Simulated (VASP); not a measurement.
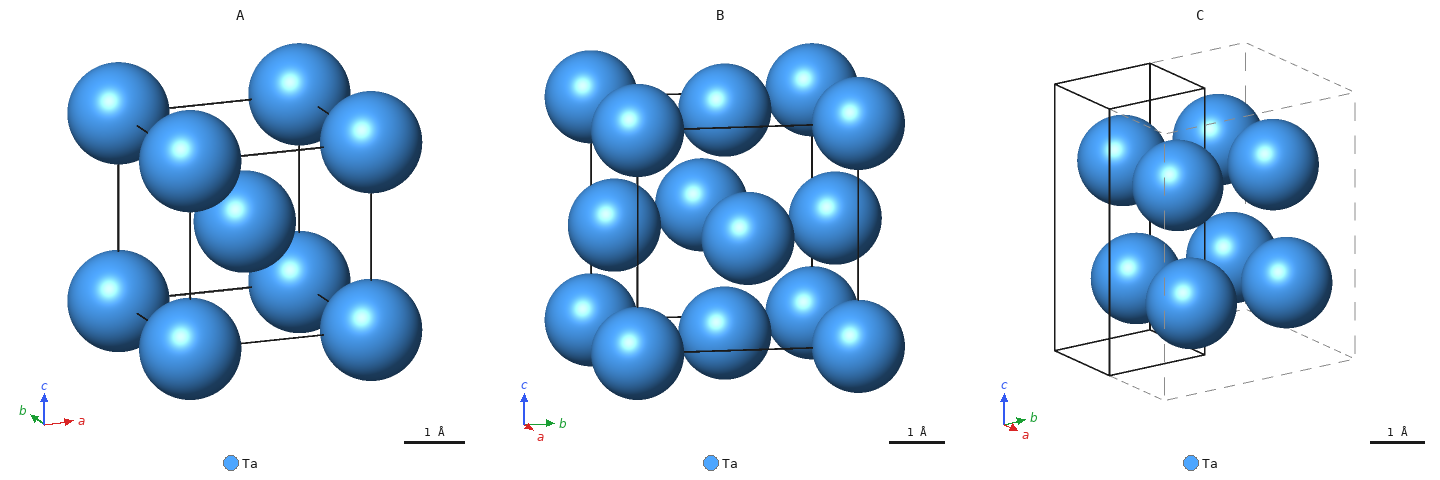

Three structures of Ta, each relaxed (cell and atoms) at zero pressure; conventional cells in solid outline, small ones repeated, each panel with its own scale. Alike in all runs: VASP 6.6.1; functional PBEsol; VASP's PAW PBE potentials, release 64 (Ta); cutoff 580 eV; occupations gaussian, width 0.1 eV; no spin polarisation; no spin-orbit coupling.

Name the structure in each panel.

Answer. A: body-centred cubic (W type), Im-3m; B: face-centred cubic (Cu type), Fm-3m; C: hexagonal close-packed (Mg type), P6₃/mmc.

Rank them by energy, lowest first.

Answer. A, then B (+278 meV/atom) and C (+304 meV/atom), static energies at zero smearing.

Collect the results in a table.

Answer.
| panel | space group | E − E(lowest) (meV/atom) | volume (Å³/atom) |
| --- | --- | --- | --- |
| A | Im-3m | 0 | 17.5 |
| B | Fm-3m | 278 | 18.1 |
| C | P6₃/mmc | 304 | 18.0 |

The starts are database entries or structure types tried for this composition, and the most stable form need not be among them.

Caveat: spin-orbit coupling is left out, which matters for Ta, if less for volumes and forces than for levels.

Timing: 3 timed runs behind this (PBEsol cell relaxation) took 12 s to 2 min of wall time each, on one MPI rank of Intel Xeon 6975P-C (Granite Rapids) or Intel Xeon Platinum 8559C (Emerald Rapids). Launch command: `mpirun -np 1 vasp_std > vasp.out`. The hosts were shared with other jobs, which can slow a run.
